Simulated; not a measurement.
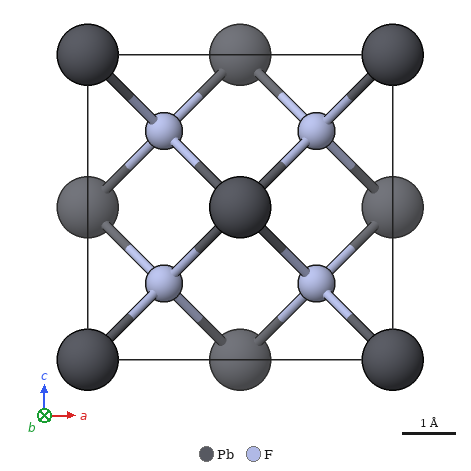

Crystal structure, ball-and-stick style, seen along the b axis. The conventional unit cell is drawn as a box.

Cell constants: a = 5.85 Å, b = 5.85 Å, c = 5.85 Å, α = 90.00°, β = 90.00°, γ = 90.00°.

The composition is PbF2.

### What are the crystal system and the lattice centring?

Face-centred cubic.

### What are the neighbours of F?

Four Pb in a tetrahedral arrangement at about 2.5 Å.

### Does the bonding give isolated units, chains, sheets or a framework?

The bonds build a three-dimensional framework.

Origin of the cell: a structure as deposited in the Crystallography Open Database. The cell was then strained or its atoms displaced on purpose. It was the input of a calculation with the program.

At this level of theory the cell isn't at rest (compressed, at 6 GPa), so its distances can differ from those at equilibrium, the more so the softer the solid.

The PBE single point behind this (3 atoms in its input) needed 1.9 s (wall time) on one thread (processor not recorded). Launch command: `dft run input.yaml --threads 1 --pin off --max-ram 1331MiB --backend cpu --events-out ev --progress --plain --runs-dir out`. The program was a development build.
